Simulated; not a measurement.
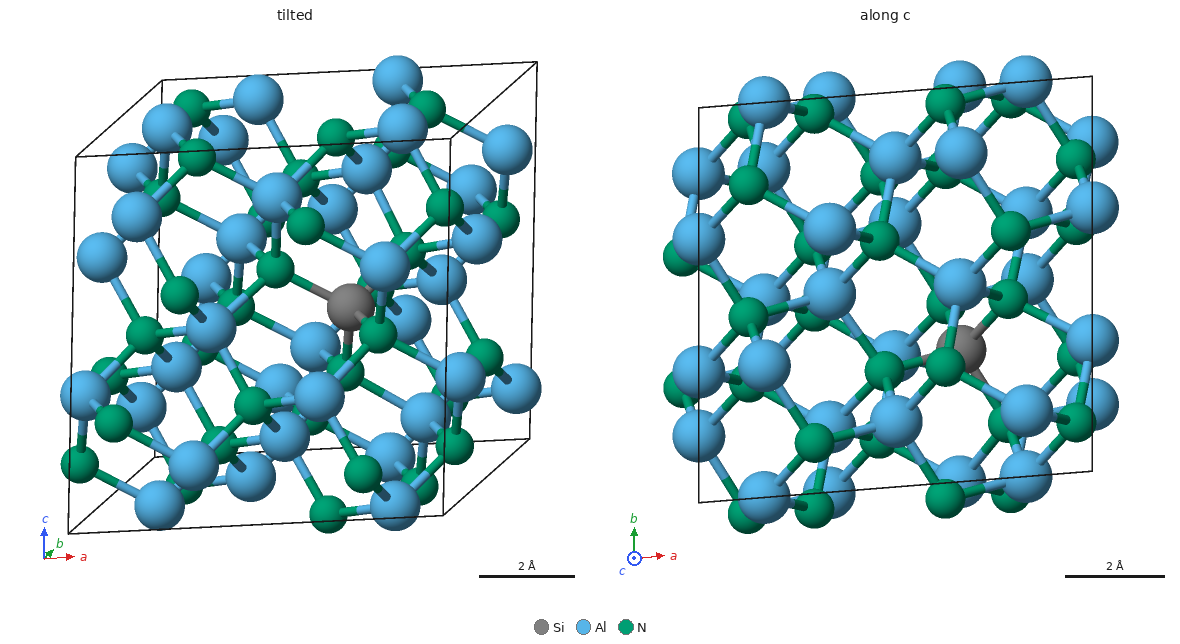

Crystal structure, ball-and-stick style, seen slightly off an axis and along the c axis. The box is the simulation cell; atoms on or close to its faces, edges and corners are drawn wherever they repeat. Cell: a = 8.023 Å, b = 8.023 Å, c = 8.023 Å, α = 85.02°, β = 85.02°, γ = 85.02°.

Caption:

- The material is Al₂₃SiN₂₄.
- Space group: R3 (No. 146). Lattice: rhombohedral (trigonal R).
- With Z = 1, the cell contains 23 Al, 1 Si, 24 N.
- Each Si atom is coordinated by four N in a tetrahedral arrangement at about 1.8 Å. The Al atoms are each bonded to four N in a tetrahedral arrangement at about 1.9 to 2.0 Å.
- Neighbours within bonding distance: N 4.
- The bonds build a three-dimensional framework.

Its origin is a structure listed in the Materials Project, repeated into a supercell with a point defect put in. The atoms were relaxed in a fixed cell with DFT PBE, scalar-relativistic, plane waves, PAW.

Time and hardware: a run of the PBE relaxation behind this (48 atoms in its input) took 42 s of wall time on 4 threads of Arm Neoverse V1, with a peak memory of 1 GiB. The host was shared, so the time is rough. The program was a development build.
